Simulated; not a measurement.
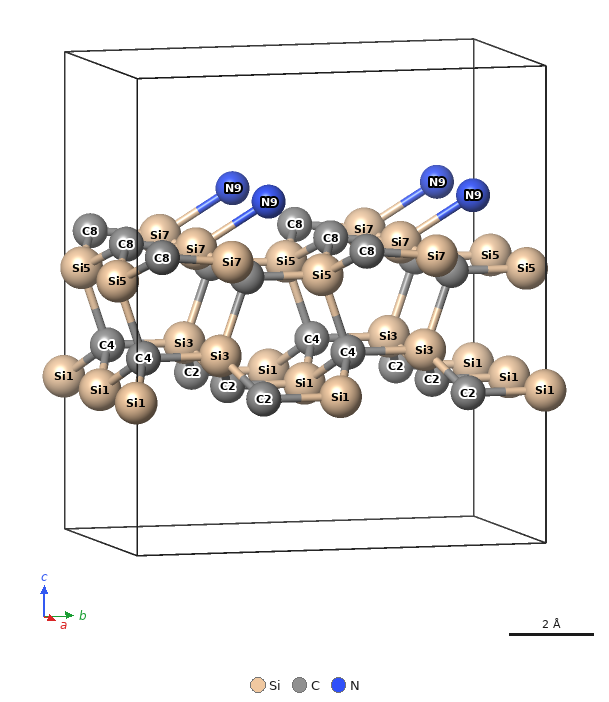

Figure 1. The starting structure (ball-and-stick view of the 2 × 2 repeat of the cell, with the vacuum cut short, seen slightly off an axis; atoms are numbered from 1 in the order of the input).

## Geometry relaxation of Si$_{4}$C$_{4}$N (part 1 of 3)

Si$_{4}$C$_{4}$N (slab, 9 atoms in the cell), computed with DFT PBE, scalar-relativistic, plane waves, PAW, PAW set soft_1, spin-polarised.

The structure derives from an entry of the Crystallography Open Database. The input holds or restrains some coordinates. Figures and captions count atoms from 1; the log counts them from 0 in places.

### What the program printed
```
Engine: dft, x86_64-unknown-linux-gnu
Pseudopotentials: kind: paw
Pseudopotential: Si, paw, valence charge 4, recommended cutoff 420 eV (normal), [file]
Pseudopotential: C, paw, valence charge 4, recommended cutoff 420 eV (normal), [file]
Pseudopotential: N, paw, valence charge 5, recommended cutoff 420 eV (normal), [file]
Functional definition: PBE
  parameter kappa = 0.804
  parameter beta = 0.06672455060314922
  exchange = pbe_x(kappa = kappa, mu = beta*pi^2/3)
  correlation = pbe_c(beta = beta)
Crystal: 9 atoms, lattice volume = 297.587 Å³
Basis set: ecut = 420 eV, 5805 PW (Γ), exchange–correlation on 48×72×256 points (8 copies of the dense FFT grid, shifted against one another)
Bands: 29, of which v1, the nominal top of the filled ones, is band 19 counted from 1 (18 counted from 0)
Symmetry: 1 space group operations
k-points: 23 of 45 (time reversal used)
Non-local potential: Si, projectors of the file, l = 0: 2, l = 1: 2, l = 2: 1
Non-local potential: C, projectors of the file, l = 0: 2, l = 1: 2, l = 2: 1
Non-local potential: N, projectors of the file, l = 0: 2, l = 1: 2, l = 2: 1
PAW form: soft (Blöchl's): semilocal exchange-correlation on the pseudo side does not see the compensation charge
PAW one-centre angular grid: Si, 110 points (default); XC on 64 Gauss nodes
PAW one-centre angular grid: C, 110 points (default); XC on 64 Gauss nodes
PAW one-centre angular grid: N, 110 points (default); XC on 64 Gauss nodes
Initial density: superposition of atomic densities (neutral atoms: chi_scale 0, normalization atom)
Starting moments: Σ|m| = 3 μB on 1 of 9 sites
Initial wavefunctions: pseudopotential atomic-orbital guess
Functional: x = pbe(κ = 0.804, μ = 0.2195149727645171), c = pbe(β = 0.06672455060314922)
SCF iter   1: F=—  HF=-3930.064987 eV  |F-HF|=—  |Δ(HF+E_count)|=         —  Δρ=4.40e-2 (↑4.40e-2 ↓4.18e-2)  dr2=2.99e1  dr2_m=4.67e-1  M=2.268 μB ∫|m|=2.288 μB  β_m=0.30  ethr=3.10e-3  p=-0.000 e·Å  D=-7.92e-8 V/Å  ΔV_dip=0.00 eV  dr2_dipole=2.08e-2  V_vac-E_F(+/−)=8.04/8.04 eV  ⟨swp⟩=9.8  Hψ=9811  notcnv=0  defer=30
efield: sawtooth ramp at fractional position 0.8079 (placed from the atoms, in the widest stretch of the axis that holds none; the zero of the levels goes with the place), width 0.0400; the density the first Hamiltonian is built on has a dipole p = -0.000 e·Å; the dipole correction subtracts the counter field D = -7.92e-8 V/Å, which shifts the + side's vacuum level by +0.00 eV against the − side's; the planar-averaged density in the ramp window peaks in size at 8.5e-7 e/Å³
preconditioner: auto → LDOS  [metal: Δε(μ)=0.019 eV  Ē_g=11.874 eV  σ=0.050 eV  W_gap=0.21  n_scr=28 (ndim 8)  ℏωp=13.1 eV  f_vac=0.581  D(μ)=4.68/eV (n_scr^D=24)]
spin=Collinear: LDOS preconditioning applied to the charge; magnetization (m = ρ↑ − ρ↓) channel mixes plain (no charge-response kernel on spin).
SCF iter   2: F=—  HF=-3924.410794 eV  |F-HF|=—  |Δ(HF+E_count)|=    5.65e0  Δρ=2.72e-2 (↑2.72e-2 ↓2.59e-2)  dr2=8.17e0  dr2_m=5.65e-1  M=1.777 μB ∫|m|=1.943 μB  β_m=0.30  ethr=3.10e-3  p=-0.164 e·Å  D=-9.95e-2 V/Å  ΔV_dip=1.89 eV  dr2_dipole=6.60e-2  V_vac-E_F(+/−)=7.44/5.55 eV  ⟨swp⟩=4.6  Hψ=3508  notcnv=0  defer=210  κ⁻¹=1.0e0(r=1)
SCF iter   3: F=—  HF=-3923.223252 eV  |F-HF|=—  |Δ(HF+E_count)|=    1.19e0  Δρ=2.14e-2 (↑2.14e-2 ↓1.64e-2)  dr2=4.52e0  dr2_m=5.46e-1  M=1.348 μB ∫|m|=1.773 μB  β_m=0.30  ethr=3.10e-3  p=-0.237 e·Å  D=-1.44e-1 V/Å  ΔV_dip=2.74 eV  dr2_dipole=1.17e0  V_vac-E_F(+/−)=6.92/4.19 eV  ⟨swp⟩=4.6  Hψ=2957  notcnv=0  defer=203  κ⁻¹=5.2e-2(r=2)
SCF iter   4: F=—  HF=-3923.220835 eV  |F-HF|=—  |Δ(HF+E_count)|=   2.42e-3  Δρ=1.69e-2 (↑1.69e-2 ↓1.48e-2)  dr2=3.08e0  dr2_m=3.71e-1  M=1.254 μB ∫|m|=1.694 μB  β_m=0.30  ethr=3.10e-3  p=-0.224 e·Å  D=-1.36e-1 V/Å  ΔV_dip=2.59 eV  dr2_dipole=7.58e-1  V_vac-E_F(+/−)=6.84/4.25 eV  ⟨swp⟩=2.8  Hψ=1805  notcnv=0  defer=173  κ⁻¹=1.6e-2(r=3)
SCF iter   5: F=—  HF=-3923.081012 eV  |F-HF|=—  |Δ(HF+E_count)|=   1.40e-1  Δρ=1.61e-2 (↑1.08e-2 ↓1.61e-2)  dr2=7.59e-1  dr2_m=3.19e-1  M=1.097 μB ∫|m|=1.576 μB  β_m=0.30  ethr=3.10e-3  p=-0.144 e·Å  D=-8.78e-2 V/Å  ΔV_dip=1.67 eV  dr2_dipole=2.02e-2  V_vac-E_F(+/−)=6.47/4.80 eV  ⟨swp⟩=4.0  Hψ=2288  notcnv=0  defer=177  κ⁻¹=2.6e-3(r=4)
SCF iter   6: F=—  HF=-3923.068030 eV  |F-HF|=—  |Δ(HF+E_count)|=   1.30e-2  Δρ=1.20e-2 (↑7.50e-3 ↓1.20e-2)  dr2=2.00e-1  dr2_m=2.32e-1  M=1.003 μB ∫|m|=1.467 μB  β_m=0.30  ethr=2.05e-3  p=-0.094 e·Å  D=-5.73e-2 V/Å  ΔV_dip=1.09 eV  dr2_dipole=1.09e-2  V_vac-E_F(+/−)=6.03/4.95 eV  ⟨swp⟩=3.1  Hψ=2341  notcnv=0  defer=209  κ⁻¹=1.4e-3(r=5)
SCF iter   7: F=—  HF=-3923.143042 eV  |F-HF|=—  |Δ(HF+E_count)|=   7.50e-2  Δρ=8.75e-3 (↑6.37e-3 ↓8.75e-3)  dr2=1.34e-1  dr2_m=1.45e-1  M=1.000 μB ∫|m|=1.413 μB  β_m=0.30  ethr=5.40e-4  p=-0.068 e·Å  D=-4.16e-2 V/Å  ΔV_dip=0.79 eV  dr2_dipole=3.54e-2  V_vac-E_F(+/−)=5.87/5.08 eV  ⟨swp⟩=3.0  Hψ=2011  notcnv=0  defer=218  κ⁻¹=4.9e-4(r=6)
SCF iter   8: F=—  HF=-3923.187781 eV  |F-HF|=—  |Δ(HF+E_count)|=   4.47e-2  Δρ=6.38e-3 (↑5.21e-3 ↓6.38e-3)  dr2=5.94e-2  dr2_m=8.78e-2  M=1.000 μB ∫|m|=1.387 μB  β_m=0.30  ethr=3.61e-4  p=-0.077 e·Å  D=-4.68e-2 V/Å  ΔV_dip=0.89 eV  dr2_dipole=1.77e-2  V_vac-E_F(+/−)=5.88/4.99 eV  ⟨swp⟩=2.0  Hψ=1435  notcnv=0  defer=222  κ⁻¹=5.3e-5(r=7)
SCF iter   9: F=—  HF=-3923.213514 eV  |F-HF|=—  |Δ(HF+E_count)|=   2.57e-2  Δρ=4.88e-3 (↑4.27e-3 ↓4.88e-3)  dr2=3.27e-2  dr2_m=5.50e-2  M=1.000 μB ∫|m|=1.365 μB  β_m=0.30  ethr=1.61e-4  p=-0.080 e·Å  D=-4.89e-2 V/Å  ΔV_dip=0.93 eV  dr2_dipole=1.01e-2  V_vac-E_F(+/−)=5.87/4.95 eV  ⟨swp⟩=1.3  Hψ=1260  notcnv=0  defer=222  κ⁻¹=2.0e-5(r=8)
SCF iter  10: F=—  HF=-3923.228407 eV  |F-HF|=—  |Δ(HF+E_count)|=   1.49e-2  Δρ=3.80e-3 (↑3.47e-3 ↓3.80e-3)  dr2=5.65e-3  dr2_m=3.55e-2  M=1.000 μB ∫|m|=1.351 μB  β_m=1.20  ethr=8.85e-5  p=-0.089 e·Å  D=-5.39e-2 V/Å  ΔV_dip=1.02 eV  dr2_dipole=1.41e-3  V_vac-E_F(+/−)=5.91/4.88 eV  ⟨swp⟩=2.1  Hψ=1670  notcnv=0  defer=222
Mixer restart at iter 10: flushing history
spin-set hold released at iteration 10 (site moments contracting): the magnetisation degrees of freedom join the quasi-Newton model from the next iteration; the mixer history was flushed
SCF iter  11: F=—  HF=-3923.252315 eV  |F-HF|=—  |Δ(HF+E_count)|=   2.39e-2  Δρ=1.14e-3 (↑9.00e-4 ↓1.14e-3)  dr2=3.14e-3  dr2_m=2.34e-3  M=1.000 μB ∫|m|=1.309 μB  β_m=0.35  ethr=1.53e-5  p=-0.089 e·Å  D=-5.44e-2 V/Å  ΔV_dip=1.03 eV  dr2_dipole=4.86e-4  V_vac-E_F(+/−)=5.89/4.85 eV  ⟨swp⟩=3.1  Hψ=2742  notcnv=0  defer=222
density mixer auto → msr1: a metal under ldos (density of states about μ 0.69 of a free-electron gas's, 28 screened modes)
SCF iter  12: F=—  HF=-3923.258325 eV  |F-HF|=—  |Δ(HF+E_count)|=   6.01e-3  Δρ=6.74e-4 (↑6.74e-4 ↓6.04e-4)  dr2=7.39e-4  dr2_m=9.16e-4  M=1.000 μB ∫|m|=1.294 μB  β_m=0.68  ethr=8.50e-6  p=-0.090 e·Å  D=-5.49e-2 V/Å  ΔV_dip=1.04 eV  dr2_dipole=5.32e-5  V_vac-E_F(+/−)=5.89/4.85 eV  ⟨swp⟩=2.5  Hψ=2218  notcnv=0  defer=222
SCF iter  13: F=—  HF=-3923.265609 eV  |F-HF|=—  |Δ(HF+E_count)|=   7.28e-3  Δρ=3.75e-4 (↑3.33e-4 ↓3.75e-4)  dr2=2.97e-4  dr2_m=3.05e-4  M=1.000 μB ∫|m|=1.283 μB  β_m=0.84  ethr=2.00e-6  p=-0.091 e·Å  D=-5.54e-2 V/Å  ΔV_dip=1.05 eV  dr2_dipole=2.57e-5  V_vac-E_F(+/−)=5.90/4.85 eV  ⟨swp⟩=3.4  Hψ=2618  notcnv=0  defer=222
SCF iter  14: F=—  HF=-3923.266378 eV  |F-HF|=—  |Δ(HF+E_count)|=   7.69e-4  Δρ=2.63e-4 (↑2.63e-4 ↓1.57e-4)  dr2=2.34e-4  dr2_m=1.01e-4  M=1.000 μB ∫|m|=1.283 μB  β_m=0.92  ethr=8.02e-7  p=-0.091 e·Å  D=-5.52e-2 V/Å  ΔV_dip=1.05 eV  dr2_dipole=2.24e-5  V_vac-E_F(+/−)=5.91/4.86 eV  ⟨swp⟩=2.5  Hψ=2348  notcnv=0  defer=222
SCF iter  15: F=—  HF=-3923.266661 eV  |F-HF|=—  |Δ(HF+E_count)|=   2.83e-4  Δρ=1.05e-4 (↑9.04e-5 ↓1.05e-4)  dr2=1.01e-4  dr2_m=1.57e-5  M=1.000 μB ∫|m|=1.288 μB  β_m=0.83  ethr=6.34e-7  p=-0.091 e·Å  D=-5.51e-2 V/Å  ΔV_dip=1.05 eV  dr2_dipole=8.61e-6  V_vac-E_F(+/−)=5.91/4.86 eV  ⟨swp⟩=2.3  Hψ=2147  notcnv=0  defer=222
SCF iter  16: F=—  HF=-3923.266690 eV  |F-HF|=—  |Δ(HF+E_count)|=   2.89e-5  Δρ=4.83e-5 (↑4.83e-5 ↓3.18e-5)  dr2=6.15e-6  dr2_m=3.92e-6  M=1.000 μB ∫|m|=1.291 μB  β_m=0.92  ethr=4.22e-8  p=-0.090 e·Å  D=-5.50e-2 V/Å  ΔV_dip=1.04 eV  dr2_dipole=2.45e-7  V_vac-E_F(+/−)=5.91/4.86 eV  ⟨swp⟩=25.8  Hψ=18184  notcnv=0
SCF iter  17: F=—  HF=-3923.266701 eV  |F-HF|=—  |Δ(HF+E_count)|=   1.17e-5  Δρ=2.32e-5 (↑2.32e-5 ↓2.03e-5)  dr2=1.50e-6  dr2_m=1.17e-6  M=1.000 μB ∫|m|=1.295 μB  β_m=0.96  ethr=1.66e-8  p=-0.090 e·Å  D=-5.49e-2 V/Å  ΔV_dip=1.04 eV  dr2_dipole=2.72e-8  V_vac-E_F(+/−)=5.91/4.87 eV  ⟨swp⟩=18.3  Hψ=13463  notcnv=0
SCF iter  18: F=—  HF=-3923.266705 eV  |F-HF|=—  |Δ(HF+E_count)|=   3.25e-6  Δρ=1.47e-5 (↑1.47e-5 ↓1.24e-5)  dr2=1.03e-6  dr2_m=4.21e-7  M=1.000 μB ∫|m|=1.297 μB  β_m=0.95  ethr=4.06e-9  p=-0.090 e·Å  D=-5.49e-2 V/Å  ΔV_dip=1.04 eV  dr2_dipole=8.53e-9  V_vac-E_F(+/−)=5.91/4.87 eV  ⟨swp⟩=15.7  Hψ=12571  notcnv=0
SCF iter  19: F=-3923.266706 eV  HF=-3923.266706 eV  |F-HF|=5.15e-8  |Δ(HF+E_count)|=   1.22e-6  Δρ=7.97e-6 (↑7.97e-6 ↓6.74e-6)  dr2=2.59e-7  dr2_m=1.21e-7  M=1.000 μB ∫|m|=1.299 μB  ethr=2.78e-9  p=-0.090 e·Å  D=-5.48e-2 V/Å  ΔV_dip=1.04 eV  dr2_dipole=3.06e-8  V_vac-E_F(+/−)=5.91/4.87 eV  ⟨swp⟩=15.5  Hψ=12126  notcnv=0
SCF 1 converged in 19 iterations: F = -3923.266706 eV  dr2 = 2.59e-7
  greatest PAW one-centre occupation: 0.848 electrons in one spin orbital (limit 2), on the N atom at site 8 (counted from 0), in its partial waves of l = 0
relax step   1: F+E_penalty+E_count = -3923.26670568 eV  Δ(F+E_penalty+E_count) = +0.000e0 eV  max|allowed force component| = 3.636e-1 eV/Å  Δτ_max = 0.0000 Å  (19 SCF iters, dr2 threshold 1.56e-5 eV, accepted)
Initial density: handed on by an earlier stage of this run
Starting moments: Σ|m| = 3 μB on 1 of 9 sites; this step starts from the density that it was given
Initial wavefunctions: those handed on with the density
iter 1 solved again at ethr=8.64e-6 eV; its pass at ethr=3.10e-3 eV (dr2=3.20e-3 eV) is discarded
```

Time and hardware: the PBE relaxation behind this (9 atoms in its input) took 71 s on 2 threads of Intel Xeon 6975P-C (Granite Rapids), with a peak memory of 0.72 GiB. Command: `dft run input.yaml --threads 2 --pin off --max-ram 6144MiB --backend cpu --events-out ev --progress --plain --runs-dir out`. The host was shared, so the time is rough. The program was a development build.
